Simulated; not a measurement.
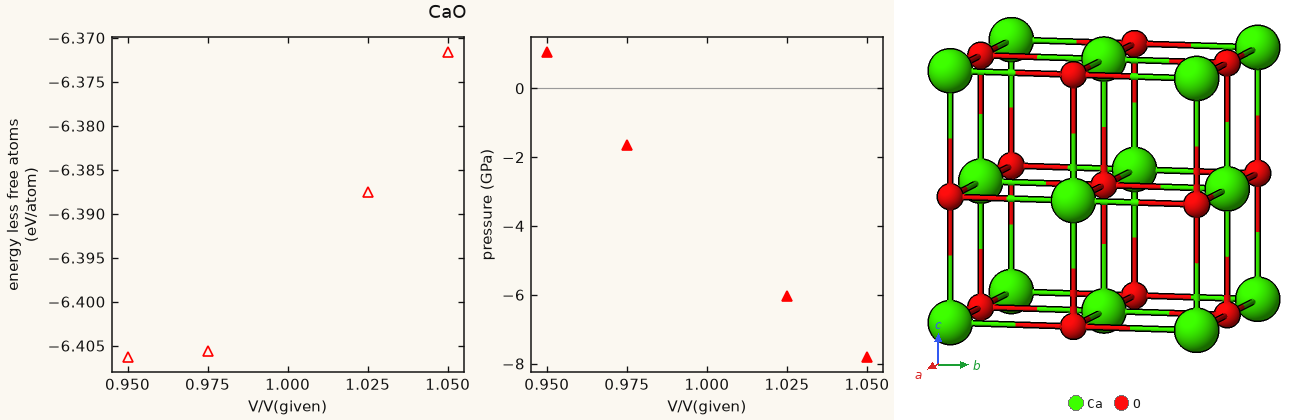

The picture above shows the energy less free atoms and pressure against V/V(given) for CaO, space group Fm-3m (No. 225). The conventional cell is drawn beside the plot.

Starting cell:
```yaml
crystal:
  lattice:
    - [0.00000, 2.44900, 2.44900]
    - [2.44900, 0.00000, 2.44900]
    - [2.44900, 2.44900, 0.00000]
  atoms:
    - { symbol: Ca, position: [0.00000, 0.00000, 0.00000] }
    - { symbol: O, position: [0.50000, 0.50000, 0.50000] }
```

Calculation: periodic Kohn-Sham DFT of a crystal at fixed atoms, scaled to the stated factor times the given cell; pressure positive in compression, energy less spherical unpolarised free atoms. Level: PBE.

| setting | value |
| --- | --- |
| method | all-electron LAPW |
| relativity | scalar |
| k mesh | 9×9×9 |
| occupations | Fermi–Dirac |
| smearing width | 0.03 eV |
| basis error target | 0.25 (meV/atom) |
| nucleus | Gaussian |

V(given) is 14.69 Å³/atom.

The point at V/V(given) 1.000 is left out of the plot. What does the calculation give there?

```csv
V/V(given),energy less free atoms (eV/atom),pressure (GPa)
1.000,-6.3991,-3.988
```

Timing: 5 timed runs behind this (inputs of 2 atoms) needed 1.9 to 3.4 s of wall time each (median 1.9 s), on one thread (processor not recorded). The program was a development build.
